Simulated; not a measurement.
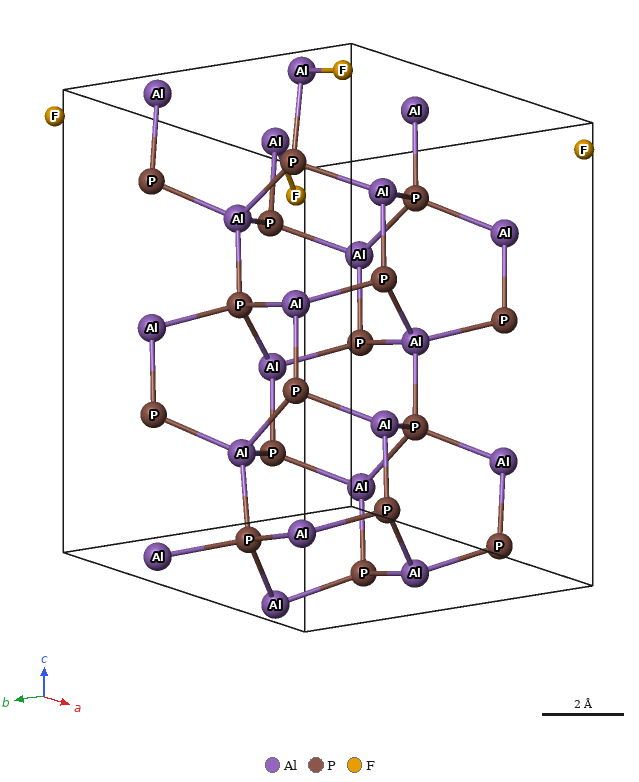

The structure as given in the input (ball-and-stick view of the cell of the calculation, seen at an oblique angle). An atom can appear more than once, as a periodic image. Near neighbours in the periodic cell (some may lie outside the picture): Al has 4 P at 2.32 to 2.41 Å; Al has 1 F at 1.97 Å and 4 P at 2.38 to 2.52 Å; P has 4 Al at 2.32 to 2.52 Å; F has 2 Al at 1.97 Å.

**Al16P16F (charge −1): nudged elastic band (part 1 of 3)**

Al16P16F (defect cell, 33 atoms in the cell, total charge −1), computed with DFT PBEsol, scalar-relativistic, plane waves, PAW, no spin polarisation.

The structure derives from a Materials Project entry. It belongs to a series of runs on one base structure; here: climbing-image band for the jump of F by 3.18 A.

The input
```yaml
crystal:
  lattice:
    - [3.8616872922, -6.6886385929, 0.0]
    - [-7.7233745843, -1.0e-10, 0.0]
    - [0.0, 0.0, -12.6792606196]
  atoms:
    - { symbol: Al, position: [0.1669449992, 0.3329266477, 0.4987085394] }
    - { symbol: Al, position: [0.1429575187, 0.2919843255, 0.9946627501] }
    - { symbol: Al, position: [0.6651553659, 0.3348298501, 0.5032487521] }
    - { symbol: Al, position: [0.6640651585, 0.3359157943, 1.0025170253] }
    - { symbol: Al, position: [0.1671434318, 0.8327894998, 0.4968873321] }
    - { symbol: Al, position: [0.177971036, 0.8219942145, 1.003841419] }
    - { symbol: Al, position: [0.666982854, 0.8329796256, 0.4987026172] }
    - { symbol: Al, position: [0.7078094485, 0.8569067611, 0.9946974656] }
    - { symbol: Al, position: [0.3345113463, 0.1650100232, 0.2507596703] }
    - { symbol: Al, position: [0.3294696374, 0.1673043418, 0.7520792899] }
    - { symbol: Al, position: [0.8311591527, 0.1687730308, 0.2561786727] }
    - { symbol: Al, position: [0.8334409999, 0.1665447432, 0.7492081239] }
    - { symbol: Al, position: [0.3368455047, 0.6630593695, 0.2387427235] }
    - { symbol: Al, position: [0.3292933758, 0.6707166502, 0.7449587743] }
    - { symbol: Al, position: [0.8349622314, 0.6654409721, 0.2507635775] }
    - { symbol: Al, position: [0.8327057682, 0.6705650344, 0.7521013699] }
    - { symbol: P, position: [0.1686818172, 0.3339294936, 0.3120237805] }
    - { symbol: P, position: [0.1683557044, 0.3431211091, 0.8072503752] }
    - { symbol: P, position: [0.6647239198, 0.3352325691, 0.3180691614] }
    - { symbol: P, position: [0.6657549714, 0.3342714778, 0.8130630997] }
    - { symbol: P, position: [0.170534324, 0.8294404645, 0.3099870434] }
    - { symbol: P, position: [0.1665590001, 0.8334552568, 0.813874577] }
    - { symbol: P, position: [0.6659968443, 0.8312405715, 0.3120160359] }
    - { symbol: P, position: [0.6568648698, 0.8316523387, 0.8072775334] }
    - { symbol: P, position: [0.337271746, 0.1589051814, 0.0657263473] }
    - { symbol: P, position: [0.3309109531, 0.1643299261, 0.563640305] }
    - { symbol: P, position: [0.8236674872, 0.1762307003, 0.0730237108] }
    - { symbol: P, position: [0.8328919007, 0.1670306633, 0.5612907565] }
    - { symbol: P, position: [0.3495916319, 0.6502278741, 0.052688383] }
    - { symbol: P, position: [0.3330469984, 0.6668710809, 0.5586167462] }
    - { symbol: P, position: [0.8410604832, 0.6627186867, 0.0657286608] }
    - { symbol: P, position: [0.8356166522, 0.6690700326, 0.5636567716] }
    - { symbol: F, position: [-0.0162143387, 0.0161910325, 0.9413353312] }
total_charge: -1
basis:
  ecutwfc: 420
  xc_grid: 2
kpoints:
  mp_grid: { grid: [2, 2, 2], shift: [0.0, 0.0, 0.0] }
hamiltonian:
  xc: pbesol
scf:
  occupations: { method: gaussian, width: 0.02 }
output:
  forces: true
neb:
  images: 5
  f_tol: 0.05
  max_iterations: 70
  order_check: false
  final_atoms:
    - { symbol: Al, position: [0.1695013231, 0.3345113463, 0.5007596703] }
    - { symbol: Al, position: [0.1621652956, 0.3294696374, 1.0020792899] }
    - { symbol: Al, position: [0.6737861352, 0.3368455047, 0.4887427235] }
    - { symbol: Al, position: [0.6585767257, 0.3292933758, 0.9949587743] }
    - { symbol: Al, position: [0.1695212593, 0.8349622314, 0.5007635775] }
    - { symbol: Al, position: [0.1621407339, 0.8327057682, 1.0021013699] }
    - { symbol: Al, position: [0.6623861219, 0.8311591527, 0.5061786727] }
    - { symbol: Al, position: [0.6668962567, 0.8334409999, 0.9992081239] }
    - { symbol: Al, position: [0.3559768215, 0.177971036, 0.253841419] }
    - { symbol: Al, position: [0.334353932, 0.1671434318, 0.7468873321] }
    - { symbol: Al, position: [0.8509731932, 0.1429575187, 0.2446627501] }
    - { symbol: Al, position: [0.8340183515, 0.1669449992, 0.7487085394] }
    - { symbol: Al, position: [0.3281493643, 0.6640651585, 0.2525170253] }
    - { symbol: Al, position: [0.3303255159, 0.6651553659, 0.7532487521] }
    - { symbol: Al, position: [0.8509026873, 0.7078094485, 0.2446974656] }
    - { symbol: Al, position: [0.8340032284, 0.666982854, 0.7487026172] }
    - { symbol: P, position: [0.1783665646, 0.337271746, 0.3157263473] }
    - { symbol: P, position: [0.1665810271, 0.3309109531, 0.813640305] }
    - { symbol: P, position: [0.6993637578, 0.3495916319, 0.302688383] }
    - { symbol: P, position: [0.6661759175, 0.3330469984, 0.8086167462] }
    - { symbol: P, position: [0.1783417966, 0.8410604832, 0.3157286608] }
    - { symbol: P, position: [0.1665466196, 0.8356166522, 0.8136567716] }
    - { symbol: P, position: [0.647436787, 0.8236674872, 0.3230237108] }
    - { symbol: P, position: [0.6658612373, 0.8328919007, 0.8112907565] }
    - { symbol: P, position: [0.3331037433, 0.1665590001, 0.063874577] }
    - { symbol: P, position: [0.3410938595, 0.170534324, 0.5599870434] }
    - { symbol: P, position: [0.8252345953, 0.1683557044, 0.0572503752] }
    - { symbol: P, position: [0.8347523235, 0.1686818172, 0.5620237805] }
    - { symbol: P, position: [0.3314834937, 0.6657549714, 0.0630630997] }
    - { symbol: P, position: [0.3294913507, 0.6647239198, 0.5680691614] }
    - { symbol: P, position: [0.8252125312, 0.6568648698, 0.0572775334] }
    - { symbol: P, position: [0.8347562729, 0.6659968443, 0.5620160359] }
    - { symbol: F, position: [-0.0324053712, -0.0162143387, 1.1913353312] }
```

Machine: 4 threads of Arm Neoverse V2, 24 GiB of memory available, shared host.

Run as:
```bash
dft run input.yaml --threads 4 --pin off --max-ram 10240MiB --backend cpu --events-out ev --progress --plain --runs-dir out
```

Log
```
Warning: neb: disabling space-group detection — the band's intermediate images generally break the endpoint symmetry, so no spatial operation reduces the k-mesh or symmetrises the density, except that a semilocal band can use its path's symmetry ahead of convergence; time reversal is kept, so that k and −k are solved as one point where they differ and the mesh holds both, and exact exchange and, on two spinor components, a DFT+U term hold to it where the run has them: on two components no moment then forms, and a state that bears one, which a typed moment (crystal.atoms[].spin; refused beside efield: under a hybrid functional) reaches, can lie lower, under hf by electronvolts; crystal.symmetry.detect: false (a key that needs symmetry detection or time reversal refuses this as the deck is read) with time_reversal: false beside it drops time reversal too
Engine: dft, aarch64-unknown-linux-gnu
Pseudopotentials: kind: paw
Pseudopotential: Al, paw, valence charge 3, recommended cutoff 420 eV (normal), Al.paw
Pseudopotential: P, paw, valence charge 5, recommended cutoff 420 eV (normal), P.paw
Pseudopotential: F, paw, valence charge 7, recommended cutoff 420 eV (normal), F.paw
Functional definition: PBEsol
  exchange = pbesol_x
  correlation = pbesol_c
parallel-image band execution: 2 concurrent image workers
NEB image 0
Crystal: 33 atoms, lattice volume = 654.996 Å³
Basis set: ecut = 420 eV, 12793 PW (Γ), exchange–correlation on 108×108×180 points (8 copies of the dense FFT grid, shifted against one another)
Bands: 101, of which v1, the nominal top of the filled ones, is band 68 counted from 1 (67 counted from 0)
Symmetry: 1 space group operations
k-points: 8
Non-local potential: Al, projectors of the file, l = 0: 2, l = 1: 2, l = 2: 1
Non-local potential: P, projectors of the file, l = 0: 2, l = 1: 2, l = 2: 2
Non-local potential: F, projectors of the file, l = 0: 2, l = 1: 2, l = 2: 1
PAW form: soft (Blöchl's): semilocal exchange-correlation on the pseudo side does not see the compensation charge
PAW frozen core: Al, regenerated for the run's functional, and the local potential with it (the file was generated under x = pbe(κ = 0.804, μ = 0.2195149727645171), c = pbe(β = 0.06672455060314922))
PAW frozen core: P, regenerated for the run's functional, and the local potential with it (the file was generated under x = pbe(κ = 0.804, μ = 0.2195149727645171), c = pbe(β = 0.06672455060314922))
PAW frozen core: F, regenerated for the run's functional, and the local potential with it (the file was generated under x = pbe(κ = 0.804, μ = 0.2195149727645171), c = pbe(β = 0.06672455060314922))
PAW one-centre angular grid: Al, 110 points (default); XC on 64 Gauss nodes
PAW one-centre angular grid: P, 110 points (default); XC on 64 Gauss nodes
PAW one-centre angular grid: F, 110 points (default); XC on 64 Gauss nodes
Initial density: superposition of atomic densities (neutral atoms scaled as one to the charged cell's electrons: chi_scale 0, normalization atom), corrected by the library's trained network
Initial wavefunctions: pseudopotential atomic-orbital guess
Functional: x = pbesol(κ = 0.804, μ = 0.12345679012345678), c = pbesol(β = 0.046)
SCF iter   1: F=—  HF=-21045.458647 eV  |F-HF|=—  |Δ(HF+E_count)|=         —  Δρ=9.51e-3  dr2=5.88e-1  ethr=1.77e-3  ⟨swp⟩=9.6  Hψ=4767  notcnv=0  defer=51
preconditioner: auto → Resta (q_TF=auto, 2.099 Å⁻¹)  ε∞=5.0  [insulator: Δε(μ)=1.513 eV  Ē_g=8.403 eV  σ=0.020 eV  W_gap=1.00  n_scr=98 (ndim 8)  ℏωp=16.8 eV  f_vac=0.000  D(μ)=0.00/eV (n_scr^D=0)  ε∞_Penn≈5.0]
SCF iter   2: F=—  HF=-21045.315411 eV  |F-HF|=—  |Δ(HF+E_count)|=   1.43e-1  Δρ=3.50e-3  dr2=6.59e-2  ethr=4.32e-4  ⟨swp⟩=2.0  Hψ=1515  notcnv=0  defer=213
SCF iter   3: F=—  HF=-21045.301816 eV  |F-HF|=—  |Δ(HF+E_count)|=   1.36e-2  Δρ=1.16e-3  dr2=1.79e-2  ethr=4.85e-5  ⟨swp⟩=2.1  Hψ=1210  notcnv=0  defer=225
SCF iter   4: F=—  HF=-21045.299028 eV  |F-HF|=—  |Δ(HF+E_count)|=   2.79e-3  Δρ=5.97e-4  dr2=4.66e-3  ethr=1.32e-5  ⟨swp⟩=2.0  Hψ=925  notcnv=0  defer=225
SCF iter   5: F=—  HF=-21045.298264 eV  |F-HF|=—  |Δ(HF+E_count)|=   7.65e-4  Δρ=1.26e-4  dr2=2.27e-4  ethr=3.43e-6  ⟨swp⟩=3.0  Hψ=1242  notcnv=0  defer=225
SCF iter   6: F=—  HF=-21045.298289 eV  |F-HF|=—  |Δ(HF+E_count)|=   2.57e-5  Δρ=2.48e-5  dr2=9.65e-6  ethr=1.67e-7  ⟨swp⟩=2.2  Hψ=1146  notcnv=0  defer=225
SCF iter   7: F=—  HF=-21045.298209 eV  |F-HF|=—  |Δ(HF+E_count)|=   8.04e-5  Δρ=4.82e-6  dr2=2.54e-7  ethr=7.09e-9  ⟨swp⟩=2.0  Hψ=1138  notcnv=0  defer=225
SCF iter   8: F=-21045.298209 eV  HF=-21045.298209 eV  |F-HF|=2.20e-8  |Δ(HF+E_count)|=   2.11e-7  Δρ=1.44e-6  dr2=3.94e-8  ethr=7.35e-11  ⟨swp⟩=5.0  Hψ=2698  notcnv=0
SCF 1 converged in 8 iterations: F = -21045.298209 eV  dr2 = 3.94e-8
  greatest PAW one-centre occupation: 0.932 electrons in one spin orbital (limit 2), on the F atom at site 32 (counted from 0), in its partial waves of l = 0
NSCF: frozen V_eff on 8 k-points
NEB image 6
SCF iter   1: F=—  HF=-21045.458985 eV  |F-HF|=—  |Δ(HF+E_count)|=         —  Δρ=9.51e-3  dr2=5.88e-1  ethr=1.77e-3  ⟨swp⟩=9.8  Hψ=4797  notcnv=0  defer=50
SCF iter   2: F=—  HF=-21045.315581 eV  |F-HF|=—  |Δ(HF+E_count)|=   1.43e-1  Δρ=3.50e-3  dr2=6.61e-2  ethr=4.33e-4  ⟨swp⟩=2.0  Hψ=1516  notcnv=0  defer=215
SCF iter   3: F=—  HF=-21045.301979 eV  |F-HF|=—  |Δ(HF+E_count)|=   1.36e-2  Δρ=1.16e-3  dr2=1.79e-2  ethr=4.86e-5  ⟨swp⟩=2.1  Hψ=1210  notcnv=0  defer=225
SCF iter   4: F=—  HF=-21045.299243 eV  |F-HF|=—  |Δ(HF+E_count)|=   2.74e-3  Δρ=6.01e-4  dr2=4.79e-3  ethr=1.31e-5  ⟨swp⟩=2.0  Hψ=815  notcnv=0  defer=225
SCF iter   5: F=—  HF=-21045.298451 eV  |F-HF|=—  |Δ(HF+E_count)|=   7.92e-4  Δρ=1.28e-4  dr2=2.23e-4  ethr=3.52e-6  ⟨swp⟩=3.0  Hψ=1285  notcnv=0  defer=225
SCF iter   6: F=—  HF=-21045.298474 eV  |F-HF|=—  |Δ(HF+E_count)|=   2.32e-5  Δρ=2.51e-5  dr2=9.71e-6  ethr=1.64e-7  ⟨swp⟩=2.5  Hψ=1214  notcnv=0  defer=225
SCF iter   7: F=—  HF=-21045.298208 eV  |F-HF|=—  |Δ(HF+E_count)|=   2.65e-4  Δρ=4.95e-6  dr2=3.07e-7  ethr=7.14e-9  ⟨swp⟩=2.0  Hψ=1104  notcnv=0  defer=225
SCF iter   8: F=-21045.298209 eV  HF=-21045.298209 eV  |F-HF|=2.93e-8  |Δ(HF+E_count)|=   1.68e-7  Δρ=1.53e-6  dr2=4.65e-8  ethr=7.35e-11  ⟨swp⟩=5.0  Hψ=2738  notcnv=0
SCF 2 converged in 8 iterations: F = -21045.298209 eV  dr2 = 4.65e-8
[... from here on the iterations of each SCF are left out, up to the last one ...]
NSCF: frozen V_eff on 8 k-points
NEB end point (image 0): max|allowed force component| = 5.212e-3 eV/Å (the criterion of neb.relax_end_points is 1.000e-2)
NEB end point (image 6): max|allowed force component| = 5.868e-3 eV/Å (the criterion of neb.relax_end_points is 1.000e-2)
NEB image 1
preconditioner: auto → Resta (q_TF=auto, 2.099 Å⁻¹)  ε∞=5.0  [insulator: Δε(μ)=1.372 eV  Ē_g=8.419 eV  σ=0.020 eV  W_gap=1.00  n_scr=98 (ndim 8)  ℏωp=16.8 eV  f_vac=0.000  D(μ)=0.00/eV (n_scr^D=0)  ε∞_Penn≈5.0]
SCF 3 converged in 8 iterations: F = -21044.680215 eV  dr2 = 6.42e-8
NEB image 2
preconditioner: auto → Resta (q_TF=auto, 2.099 Å⁻¹)  ε∞=5.0  [insulator: Δε(μ)=0.916 eV  Ē_g=8.407 eV  σ=0.020 eV  W_gap=1.00  n_scr=98 (ndim 8)  ℏωp=16.8 eV  f_vac=0.000  D(μ)=0.00/eV (n_scr^D=0)  ε∞_Penn≈5.0]
SCF 4 converged in 8 iterations: F = -21043.482365 eV  dr2 = 3.91e-8
NEB image 3
preconditioner: auto → Resta (q_TF=auto, 2.099 Å⁻¹)  ε∞=5.0  [insulator: Δε(μ)=0.801 eV  Ē_g=8.372 eV  σ=0.020 eV  W_gap=1.00  n_scr=98 (ndim 8)  ℏωp=16.8 eV  f_vac=0.000  D(μ)=0.00/eV (n_scr^D=0)  ε∞_Penn≈5.0]
SCF 5 converged in 9 iterations: F = -21042.893608 eV  dr2 = 1.33e-8
NEB image 4
preconditioner: auto → Resta (q_TF=auto, 2.099 Å⁻¹)  ε∞=5.1  [insulator: Δε(μ)=1.155 eV  Ē_g=8.345 eV  σ=0.020 eV  W_gap=1.00  n_scr=98 (ndim 8)  ℏωp=16.8 eV  f_vac=0.000  D(μ)=0.00/eV (n_scr^D=0)  ε∞_Penn≈5.1]
SCF 6 converged in 8 iterations: F = -21043.453516 eV  dr2 = 4.08e-8
NEB image 5
preconditioner: auto → Resta (q_TF=auto, 2.099 Å⁻¹)  ε∞=5.0  [insulator: Δε(μ)=1.509 eV  Ē_g=8.357 eV  σ=0.020 eV  W_gap=1.00  n_scr=98 (ndim 8)  ℏωp=16.8 eV  f_vac=0.000  D(μ)=0.00/eV (n_scr^D=0)  ε∞_Penn≈5.0]
SCF 7 converged in 8 iterations: F = -21044.627589 eV  dr2 = 6.16e-8
NEB iter   1: max|band force component| = 2.125e0 eV/Å  barrier→ = 2.4046 eV  barrier← = 2.4046 eV  Δτ_max = 0.1380 Å  (57 SCF iters)
NEB image 1
Initial density: handed on by an earlier stage of this run
Initial wavefunctions: those handed on with the density
preconditioner: auto → Resta (q_TF=auto, 2.099 Å⁻¹)  ε∞=4.9  [insulator: Δε(μ)=1.583 eV  Ē_g=8.481 eV  σ=0.020 eV  W_gap=1.00  n_scr=98 (ndim 8)  ℏωp=16.8 eV  f_vac=0.000  D(μ)=0.00/eV (n_scr^D=0)  ε∞_Penn≈4.9]
SCF 8 converged in 8 iterations: F = -21044.910939 eV  dr2 = 8.03e-9
NEB image 2
preconditioner: auto → Resta (q_TF=auto, 2.099 Å⁻¹)  ε∞=4.9  [insulator: Δε(μ)=1.283 eV  Ē_g=8.462 eV  σ=0.020 eV  W_gap=1.00  n_scr=98 (ndim 8)  ℏωp=16.8 eV  f_vac=0.000  D(μ)=0.00/eV (n_scr^D=0)  ε∞_Penn≈4.9]
SCF 9 converged in 8 iterations: F = -21044.025522 eV  dr2 = 1.58e-8
NEB image 3
preconditioner: auto → Resta (q_TF=auto, 2.099 Å⁻¹)  ε∞=5.0  [insulator: Δε(μ)=1.134 eV  Ē_g=8.423 eV  σ=0.020 eV  W_gap=1.00  n_scr=98 (ndim 8)  ℏωp=16.8 eV  f_vac=0.000  D(μ)=0.00/eV (n_scr^D=0)  ε∞_Penn≈5.0]
SCF 10 converged in 8 iterations: F = -21043.517909 eV  dr2 = 1.94e-8
NEB image 4
preconditioner: auto → Resta (q_TF=auto, 2.099 Å⁻¹)  ε∞=5.0  [insulator: Δε(μ)=1.530 eV  Ē_g=8.402 eV  σ=0.020 eV  W_gap=1.00  n_scr=98 (ndim 8)  ℏωp=16.8 eV  f_vac=0.000  D(μ)=0.00/eV (n_scr^D=0)  ε∞_Penn≈5.0]
SCF 11 converged in 8 iterations: F = -21043.945316 eV  dr2 = 2.37e-8
NEB image 5
preconditioner: auto → Resta (q_TF=auto, 2.099 Å⁻¹)  ε∞=5.0  [insulator: Δε(μ)=1.622 eV  Ē_g=8.425 eV  σ=0.020 eV  W_gap=1.00  n_scr=98 (ndim 8)  ℏωp=16.8 eV  f_vac=0.000  D(μ)=0.00/eV (n_scr^D=0)  ε∞_Penn≈5.0]
SCF 12 converged in 8 iterations: F = -21044.843535 eV  dr2 = 1.03e-8
NEB iter   2: max|band force component| = 7.658e-1 eV/Å  barrier→ = 1.7803 eV  barrier← = 1.7803 eV  Δτ_max = 0.0977 Å  (40 SCF iters)
[... from here on the SCF iterations and repeated set-up lines of each step are left out, up to the last step ...]
NEB image 1
SCF 13 converged in 7 iterations: F = -21044.933703 eV  dr2 = 2.99e-8
NEB image 2
SCF 14 converged in 8 iterations: F = -21044.089321 eV  dr2 = 5.08e-9
NEB image 3
SCF 15 converged in 8 iterations: F = -21043.658179 eV  dr2 = 9.09e-9
NEB image 4
SCF 16 converged in 8 iterations: F = -21044.092282 eV  dr2 = 1.37e-8
NEB image 5
SCF 17 converged in 8 iterations: F = -21044.903251 eV  dr2 = 6.01e-9
NEB iter   3: max|band force component| = 4.917e-1 eV/Å  barrier→ = 1.6400 eV  barrier← = 1.6400 eV  CI = image 3  Δτ_max = 0.0612 Å  (39 SCF iters)
NEB image 1
SCF 18 converged in 7 iterations: F = -21044.961257 eV  dr2 = 4.22e-8
NEB image 2
SCF 19 converged in 7 iterations: F = -21044.119597 eV  dr2 = 3.40e-8
NEB image 3
SCF 20 converged in 7 iterations: F = -21043.685812 eV  dr2 = 1.28e-8
NEB image 4
SCF 21 converged in 7 iterations: F = -21044.113427 eV  dr2 = 3.36e-8
NEB image 5
SCF 22 converged in 7 iterations: F = -21044.919945 eV  dr2 = 5.70e-8
NEB iter   4: max|band force component| = 2.021e-1 eV/Å  barrier→ = 1.6124 eV  barrier← = 1.6124 eV  CI = image 3  Δτ_max = 0.0393 Å  (35 SCF iters)
NEB image 1
SCF 23 converged in 7 iterations: F = -21044.974537 eV  dr2 = 1.16e-8
NEB image 2
SCF 24 converged in 7 iterations: F = -21044.134038 eV  dr2 = 1.17e-8
NEB image 3
SCF 25 converged in 7 iterations: F = -21043.693375 eV  dr2 = 5.73e-8
NEB image 4
SCF 26 converged in 7 iterations: F = -21044.112743 eV  dr2 = 1.82e-8
NEB image 5
SCF 27 converged in 7 iterations: F = -21044.926093 eV  dr2 = 1.37e-8
NEB iter   5: max|band force component| = 9.713e-2 eV/Å  barrier→ = 1.6048 eV  barrier← = 1.6048 eV  CI = image 3  Δτ_max = 0.1167 Å  (35 SCF iters)
NEB image 1
SCF 28 converged in 6 iterations: F = -21044.975593 eV  dr2 = 1.46e-8
NEB image 2
SCF 29 converged in 6 iterations: F = -21044.137328 eV  dr2 = 7.30e-8
NEB image 3
SCF 30 converged in 7 iterations: F = -21043.695990 eV  dr2 = 1.45e-8
```
